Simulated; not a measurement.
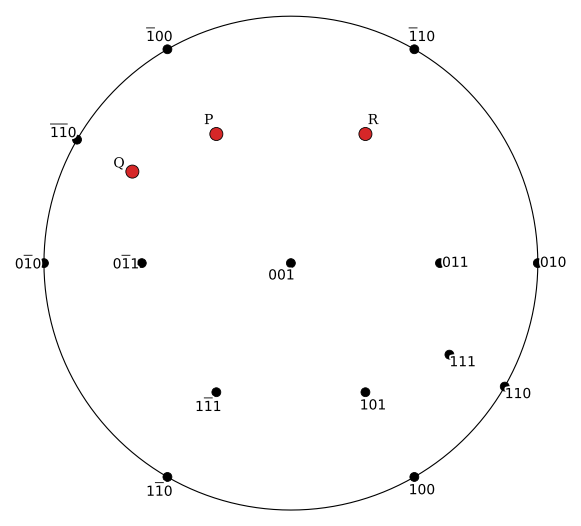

Crystal: AlAs, coordinates from a relaxation at a target pressure of 3 GPa with the program, DFT r2SCAN, scalar-relativistic, plane waves, PAW. Stereographic projection of plane normals (upper hemisphere) centred on (0 0 1). Geometry calculated from the standardised cell; symmetry tolerance 0.002 Å.

a = 3.956 Å, b = 3.956 Å, c = 6.510 Å, α = 90.00°, β = 90.00°, γ = 120.00°.

Question: Index the poles marked P, Q, R.

Answer: P is (−1 0 1), in four indices (−1 0 1 1), 62.2° from the centre; Q is (−1 −1 1), in four indices (−1 −1 2 1), 73.1° from the centre; R is (−1 1 1), in four indices (−1 1 0 1), 62.2° from the centre.

Question: What is the angle between the normals of (0 1 0) and (0 −1 0), and what are their d_hkl = 1/|g|?

Answer: 180.0°; d = 3.426 Å and 3.426 Å.

Run time: the run behind this (4 atoms in its input) took 20 s of wall time on one thread of Intel Xeon 6975P-C (Granite Rapids), with a peak memory of 0.58 GiB. The host was shared, so the time is rough. The program was a development build.
